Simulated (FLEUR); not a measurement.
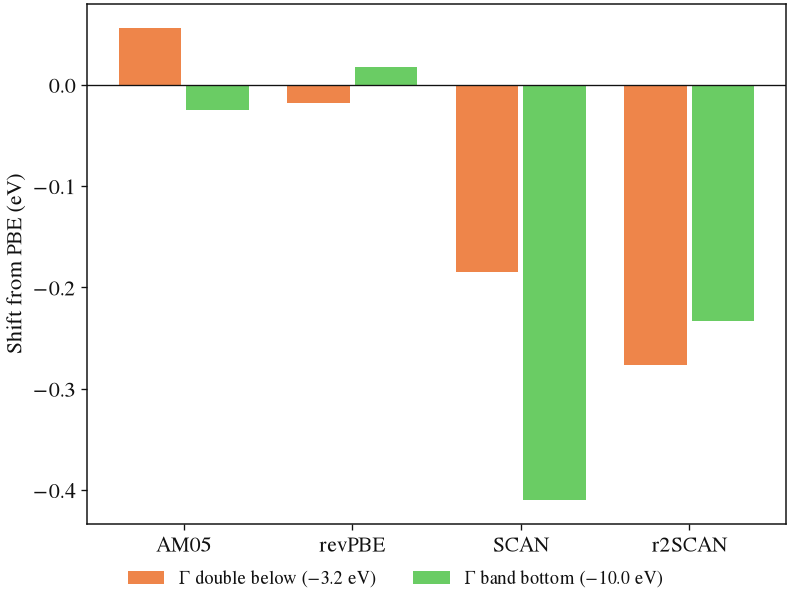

Levels near the Fermi level of fcc Au, space group Fm-3m, 1 atom in the primitive cell (cubic a = 4.070 Å), a metal, by five methods on one cell, as shifts from PBE. Each level is counted from the Fermi level of its run and named by k point, degeneracy (spin aside) and side; the legend gives its PBE energy; the band bottom is the lowest valence level above the core-like shells.

Question: Which method departs most from PBE, and how?

Answer: SCAN: it moves Γ double below by −0.19 eV and Γ band bottom by −0.41 eV.

Question: How does the occupied bandwidth compare?

Answer: The Fermi level lies 10.05 eV (AM05), 10.02 eV (PBE), 10.01 eV (revPBE), 10.43 eV (SCAN) and 10.26 eV (r2SCAN) above the band bottom.

```
method  Γ double below (eV)  Γ band bottom (eV)
  AM05                −3.17              −10.05
   PBE                −3.23              −10.02
revPBE                −3.25              −10.01
  SCAN                −3.42              −10.43
r2SCAN                −3.51              −10.26
```

Settings. AM05: all-electron, 11×11×11 k mesh, Fermi-Dirac smearing of 0.05 eV (FLEUR MaX-R8.1 (later development tree)). PBE: all-electron, 11×11×11 k mesh, Fermi-Dirac smearing of 0.05 eV (FLEUR). revPBE: all-electron, 11×11×11 k mesh, Fermi-Dirac smearing of 0.05 eV (FLEUR MaX-R8.1 (later development tree)). SCAN: all-electron, 11×11×11 k mesh, Fermi-Dirac smearing of 0.05 eV (FLEUR MaX-R8.1 (later development tree)). r2SCAN: all-electron, 11×11×11 k mesh, Fermi-Dirac smearing of 0.05 eV (FLEUR). No run carries moments or holds spin-orbit coupling.

Spin-orbit coupling is left out, which matters for Au. The k mesh is thin for a metal, so its Fermi level is uncertain. SCAN and r2SCAN: the meta-GGA is that of a development version, with a GGA for the radial functions and cores and without core tails. The Fermi levels are those of this mesh and smearing.

Wall times: revPBE band structure, 10 s; AM05 band structure, 12 s; r2SCAN band structure, 16 s; SCAN band structure, 20 s; PBE single point, 21 s. They ran on one thread of various AMD EPYC and Arm Neoverse processors. Launch command of the longest: `inpgen -f crystal.txt -profile fastHighL; fleur_MPI`. Each time covers all that its run computed. The hosts were shared, so the times are rough.
